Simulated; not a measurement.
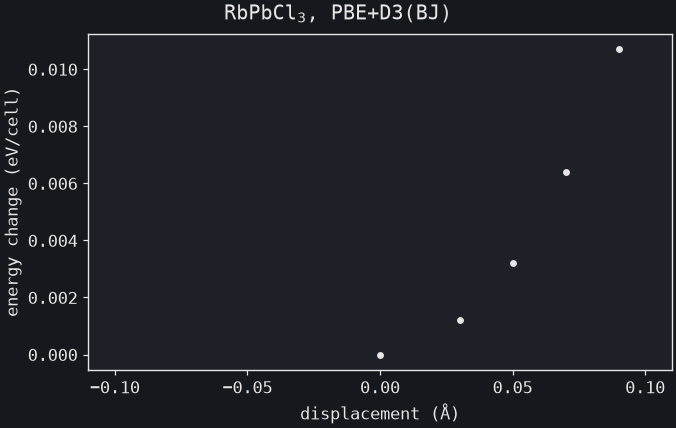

The picture above shows the energy change against displacement for RbPbCl₃, space group Pm-3m (No. 221).

The given structure:
```yaml
crystal:
  lattice:
    - [5.64099, 0.00000, 0.00000]
    - [0.00000, 5.64099, 0.00000]
    - [0.00000, 0.00000, 5.64099]
  atoms:
    - { symbol: Rb, position: [0.50000, 0.50000, 0.50000] }
    - { symbol: Pb, position: [0.00000, 0.00000, 0.00000] }
    - { symbol: Cl, position: [0.50000, 0.00000, 0.00000] }
    - { symbol: Cl, position: [0.00000, 0.50000, 0.00000] }
    - { symbol: Cl, position: [0.00000, 0.00000, 0.50000] }
```

Calculation: one atom of a crystal moved along a line, all else fixed, by plane-wave density functional theory with PAW datasets, free energies less that of the undisturbed cell; scalar-relativistic. Level: PBE with D3(BJ), no spin polarisation.

wave cutoff 420 eV; k mesh 6×6×6; occupations Gaussian; smearing width 0.05 eV; k shift (0, 0, 0) (mesh steps); start relaxed; moved atom 2; direction (−1, 0, 0) (Cartesian unit vector).

The points at displacement −0.08, −0.04, 0.02, 0.06 and 0.1 follow from computed ones by symmetry.

The points at displacement −0.10 Å, −0.08 Å, −0.06 Å, −0.04 Å, −0.02 Å, 0.02 Å, 0.04 Å, 0.06 Å, 0.08 Å and 0.10 Å are left out of the plot. What values does the calculation give there?

| displacement (Å) | energy change (eV/cell) |
| --- | --- |
| −0.10 | 0.0133 |
| −0.08 | 0.0084 |
| −0.06 | 0.0047 |
| −0.04 | 0.0021 |
| −0.02 | 0.0005 |
| 0.02 | 0.0005 |
| 0.04 | 0.0021 |
| 0.06 | 0.0047 |
| 0.08 | 0.0084 |
| 0.10 | 0.0133 |

Cost: 10 of the runs behind this (PBE+D3(BJ) single point; inputs of 5 atoms) needed 16 to 50 s of wall time each (median 39 s), on one thread of Intel Xeon at 2.5 GHz (Skylake/Cascade Lake). Launch command: `dft run input.yaml --threads 1 --pin off --max-ram 2560MiB --backend cpu --events-out ev --progress --plain --runs-dir out`. The hosts were shared, and the program was a development build.
